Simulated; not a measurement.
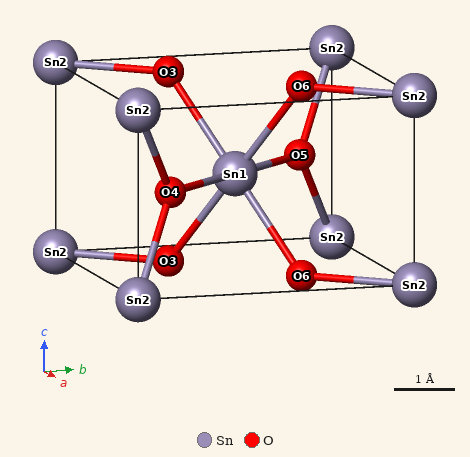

Figure 1. The structure (ball-and-stick view of the cell of the calculation, seen slightly off an axis; atoms are numbered from 1 in the order of the input). An atom can appear more than once, as a periodic image.

# From SnO2 to PbO2

System: SnO2 (Pnnm, 6 atoms in the cell).
Method of the first run: DFT LDA, scalar-relativistic, plane waves, PAW, no spin polarisation.
System of the second run: PbO2 (6 atoms in the cell).

On the first run: The structure derives from a Materials Project entry. On the second run: The structure was made by swapping elements on the sites of another compound; it need not be a known phase. It belongs to a series of runs on one base structure; here: Sn -> Pb on all its sites. Text and figures count atoms from 1; the logs count them from 0 in places.

### Input, the first run
```yaml
crystal:
  lattice:
    - [4.788004, 0.0, 0.0]
    - [0.0, 4.866582, 0.0]
    - [0.0, 0.0, 3.240898]
  atoms:
    - { symbol: Sn, position: [0.5, 0.5, 0.5] }
    - { symbol: Sn, position: [0.0, 0.0, 0.0] }
    - { symbol: O, position: [0.291855, 0.321042, 0.0] }
    - { symbol: O, position: [0.791855, 0.178958, 0.5] }
    - { symbol: O, position: [0.208145, 0.821042, 0.5] }
    - { symbol: O, position: [0.708145, 0.678958, 0.0] }
basis:
  ecutwfc: 420
kpoints:
  mp_grid: { grid: [4, 4, 6] }
hamiltonian:
  xc: lda
scf:
  occupations: { method: gaussian, width: 0.1 }
output:
  forces: true
  stress: true
  eigenvalues: true
```

Launched with:
```bash
dft run input.yaml --threads 2 --pin off --max-ram 5120MiB --backend cpu --events-out ev --progress --plain --runs-dir out
```

Hardware: 2 threads of AMD EPYC (Zen 3), 189 GiB of memory available, shared host.

### Output, shortened to warnings, some set-up lines, iterations and results (the first run)
```
Basis set: ecut = 420 eV, 1479 PW (Γ)
Symmetry: 8 space group operations
k-points: 36 of 96
Initial density: superposition of atomic densities (neutral atoms: chi_scale 0, normalization atom), corrected by the library's trained network
[...]
SCF iter   1: F=—  HF=-13980.254514 eV  |F-HF|=—  |Δ(HF+E_count)|=         —  Δρ=1.92e-2  dr2=2.39e-1  ethr=1.77e-3  ⟨swp⟩=5.7  Hψ=5009  notcnv=0
SCF iter   2: F=—  HF=-13980.187364 eV  |F-HF|=—  |Δ(HF+E_count)|=   6.72e-2  Δρ=4.95e-3  dr2=6.98e-3  ethr=4.59e-4  ⟨swp⟩=2.3  Hψ=1969  notcnv=0  defer=63
SCF iter   3: F=—  HF=-13980.184980 eV  |F-HF|=—  |Δ(HF+E_count)|=   2.38e-3  Δρ=2.15e-3  dr2=1.91e-3  ethr=1.34e-5  ⟨swp⟩=2.9  Hψ=2045  notcnv=0  defer=27
SCF iter   4: F=—  HF=-13980.184360 eV  |F-HF|=—  |Δ(HF+E_count)|=   6.20e-4  Δρ=3.74e-4  dr2=8.59e-5  ethr=3.68e-6  ⟨swp⟩=2.0  Hψ=1878  notcnv=0  defer=27
SCF iter   5: F=—  HF=-13980.184358 eV  |F-HF|=—  |Δ(HF+E_count)|=   1.99e-6  Δρ=8.12e-5  dr2=4.20e-6  ethr=1.65e-7  ⟨swp⟩=1.8  Hψ=1392  notcnv=0  defer=27
SCF iter   6: F=—  HF=-13980.184359 eV  |F-HF|=—  |Δ(HF+E_count)|=   8.54e-7  Δρ=1.39e-5  dr2=1.18e-7  ethr=8.09e-9  ⟨swp⟩=2.7  Hψ=1644  notcnv=0  defer=27
SCF iter   7: F=-13980.184359 eV  HF=-13980.184359 eV  |F-HF|=1.30e-9  |Δ(HF+E_count)|=   1.80e-8  Δρ=2.10e-6  dr2=3.57e-9  ethr=1.92e-10  ⟨swp⟩=8.6  Hψ=4557  notcnv=0
SCF 1 converged in 7 iterations: F = -13980.184359 eV  dr2 = 3.57e-9
SCF converged after 7 iterations
Free energy (F): -13980.184359 eV
Harris-Foulkes:  -13980.184359 eV  (|F-HF|=1.30e-9)
Internal energy: -13980.184359 eV  (E = F + TS)
E sigma→0 (E₀):  -13980.184359 eV
Entropy (-TS):   -0.000000 eV (-0.000 meV/atom)
Fermi energy:    8.591995 eV
--- Per-component energies (eV) ---
  E_band       = -171.693167
  E_kinetic    = 1073.298457
  E_local      = -2962.186847  (includes V_loc(G=0)·N_el)
  E_nonlocal   = 149.795757
  E_hartree    = 1510.315284
  E_xc         = -1039.926336
  E_vxc        = -561.717368  (∫ρ·V_xc dr)
  E_paw        = -8600.265160  (= ΣΔE_a)
  E_vpaw       = -891.523526  (= ΣTr[D̂ρ^β])
  E_aug_tail   = 0.010079  (compensation charges beyond the density's cutoff)
  E_ewald      = -4112.463075
  E_core_change = 1.237482  (= ΣΔE_core)
  E_smearing   = -0.000000  (= −TS)
  E_closure    = -0.000000  (closes the sum)
  Σ components = -13980.184359   (vs F -13980.184359, Δ=0.00e0)
--- Forces (eV/Å), atoms counted from 1 ---
  atom   1  Sn     0.00000000     0.00000000     0.00000000
  atom   2  Sn     0.00000000    -0.00000000     0.00000000
  atom   3  O      0.16896912     0.00850291     0.00000000
  atom   4  O      0.16896912    -0.00850291     0.00000000
  atom   5  O     -0.16896912     0.00850291     0.00000000
  atom   6  O     -0.16896912    -0.00850291     0.00000000
  max |Σ_I F_I| component: 2.78e-17 eV/Å
--- Stress (GPa, compression-positive) ---
      -10.447628       0.000000       0.000000
        0.000000     -10.696803       0.000000
        0.000000       0.000000     -12.520770
  P = ⅓ Tr σ = -11.2217 GPa (-112.217 kbar)
```

For the second run the input was changed thus:
```diff
-    - [4.788004, 0.0, 0.0]
-    - [0.0, 4.866582, 0.0]
-    - [0.0, 0.0, 3.240898]
+    - [4.7975317667, 0.0, 0.0]
+    - [0.0, 4.8005548213, 0.0]
+    - [0.0, 0.0, 3.2415461562]
-    - { symbol: Sn, position: [0.5, 0.5, 0.5] }
-    - { symbol: Sn, position: [0.0, 0.0, 0.0] }
-    - { symbol: O, position: [0.291855, 0.321042, 0.0] }
-    - { symbol: O, position: [0.791855, 0.178958, 0.5] }
-    - { symbol: O, position: [0.208145, 0.821042, 0.5] }
-    - { symbol: O, position: [0.708145, 0.678958, 0.0] }
+    - { symbol: Pb, position: [0.5, 0.5, 0.5] }
+    - { symbol: Pb, position: [0.0, 0.0, 0.0] }
+    - { symbol: O, position: [0.305566969, 0.306572119, 0.0] }
+    - { symbol: O, position: [0.805566969, 0.193427881, 0.5] }
+    - { symbol: O, position: [0.194433031, 0.806572119, 0.5] }
+    - { symbol: O, position: [0.694433031, 0.693427881, 0.0] }
```

Predict how the results change.

The total energies belong to different systems, so their difference says nothing on which is more stable or more accurate. The gap of 0.68 eV on the mesh closes. The pressure goes from −11.22 to 21.12 GPa. The largest force goes from 0.169 to 0.196 eV/Å. The volume per atom goes from 12.59 to 12.44 Å³. The number of SCF iterations is the same. The plane waves at Γ go from 1479 to 1463.

### Output, shortened to warnings, some set-up lines, iterations and results (the second run)
```
Basis set: ecut = 420 eV, 1463 PW (Γ)
Symmetry: 8 space group operations
k-points: 36 of 96
Initial density: superposition of atomic densities (neutral atoms: chi_scale 0, normalization atom), corrected by the library's trained network
[...]
SCF iter   1: F=—  HF=-25420.332879 eV  |F-HF|=—  |Δ(HF+E_count)|=         —  Δρ=1.86e-2  dr2=2.22e-1  ethr=1.77e-3  ⟨swp⟩=7.3  Hψ=5755  notcnv=0  defer=1
SCF iter   2: F=—  HF=-25420.268533 eV  |F-HF|=—  |Δ(HF+E_count)|=   6.43e-2  Δρ=5.05e-3  dr2=9.32e-3  ethr=4.28e-4  ⟨swp⟩=2.8  Hψ=2252  notcnv=0  defer=62
SCF iter   3: F=—  HF=-25420.265395 eV  |F-HF|=—  |Δ(HF+E_count)|=   3.14e-3  Δρ=2.22e-3  dr2=2.66e-3  ethr=1.79e-5  ⟨swp⟩=3.1  Hψ=2220  notcnv=0  defer=26
SCF iter   4: F=—  HF=-25420.264568 eV  |F-HF|=—  |Δ(HF+E_count)|=   8.27e-4  Δρ=4.78e-4  dr2=1.06e-4  ethr=5.12e-6  ⟨swp⟩=2.5  Hψ=1999  notcnv=0  defer=26
SCF iter   5: F=—  HF=-25420.264574 eV  |F-HF|=—  |Δ(HF+E_count)|=   6.20e-6  Δρ=1.14e-4  dr2=7.25e-6  ethr=2.04e-7  ⟨swp⟩=2.5  Hψ=1902  notcnv=0  defer=26
SCF iter   6: F=—  HF=-25420.264571 eV  |F-HF|=—  |Δ(HF+E_count)|=   2.52e-6  Δρ=3.40e-5  dr2=5.59e-7  ethr=1.39e-8  ⟨swp⟩=3.0  Hψ=2248  notcnv=0  defer=26
SCF iter   7: F=-25420.264571 eV  HF=-25420.264571 eV  |F-HF|=5.82e-9  |Δ(HF+E_count)|=   1.48e-7  Δρ=3.86e-6  dr2=1.61e-8  ethr=1.92e-10  ⟨swp⟩=11.7  Hψ=6243  notcnv=0
SCF 1 converged in 7 iterations: F = -25420.264571 eV  dr2 = 1.61e-8
SCF converged after 7 iterations
Free energy (F): -25420.264571 eV
Harris-Foulkes:  -25420.264571 eV  (|F-HF|=5.82e-9)
Internal energy: -25420.262414 eV  (E = F + TS)
E sigma→0 (E₀):  -25420.263493 eV
Entropy (-TS):   -0.002157 eV (-0.360 meV/atom)
Fermi energy:    9.593813 eV
--- Per-component energies (eV) ---
  E_band       = -7.607364
  E_kinetic    = 1296.786657
  E_local      = -3207.883776  (includes V_loc(G=0)·N_el)
  E_nonlocal   = 922.913021
  E_hartree    = 1240.399724
  E_xc         = -721.886926
  E_vxc        = -633.431556  (∫ρ·V_xc dr)
  E_paw        = -20823.762723  (= ΣΔE_a)
  E_vpaw       = -866.805666  (= ΣTr[D̂ρ^β])
  E_aug_tail   = 0.010207  (compensation charges beyond the density's cutoff)
  E_ewald      = -4127.070858
  E_core_change = 0.232259  (= ΣΔE_core)
  E_smearing   = -0.002157  (= −TS)
  E_closure    = 0.000000  (closes the sum)
  Σ components = -25420.264571   (vs F -25420.264571, Δ=0.00e0)
--- Forces (eV/Å), atoms counted from 1 ---
  atom   1  Pb     0.00000000     0.00000000     0.00000000
  atom   2  Pb    -0.00000000     0.00000000     0.00000000
  atom   3  O     -0.14132079    -0.13536423     0.00000000
  atom   4  O     -0.14132079     0.13536423     0.00000000
  atom   5  O      0.14132079    -0.13536423     0.00000000
  atom   6  O      0.14132079     0.13536423     0.00000000
  max |Σ_I F_I| component: 2.78e-17 eV/Å
--- Stress (GPa, compression-positive) ---
       18.228667       0.000000       0.000000
        0.000000      18.229287       0.000000
        0.000000       0.000000      26.888294
  P = ⅓ Tr σ = 21.1154 GPa (211.154 kbar)
```

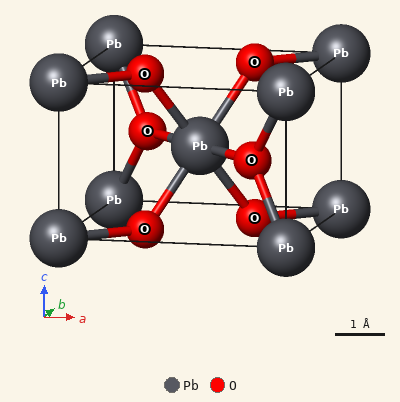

Figure 2. The input structure of the second run (ball-and-stick view of the cell of the calculation, seen slightly off an axis). An atom can appear more than once, as a periodic image.

### The two runs side by side

| quantity | the first run | the second run |
| --- | --- | --- |
| outcome | converged | converged |
| free energy per atom (eV) | −2330.0307 | −4236.7108 |
| gap on the mesh (eV) | 0.68 | 0.00 |
| pressure (GPa) | −11.22 | 21.12 |
| volume per atom (Å³) | 12.59 | 12.44 |
| largest force (eV/Å) | 0.169 | 0.196 |
| SCF iterations | 7 | 7 |
| irreducible k-points | 36 | 36 |
| plane waves at Γ | 1479 | 1463 |
| wall time (shared host) | 9.8 s | 11 s |

For the first run: The cell is under a tension of 11.2 GPa at this level, so it is not at its volume of zero pressure. For the second run: Spin–orbit coupling is left out, which matters for Pb. The cell is under a pressure of 21 GPa at this level, so it is not at its volume of zero pressure.
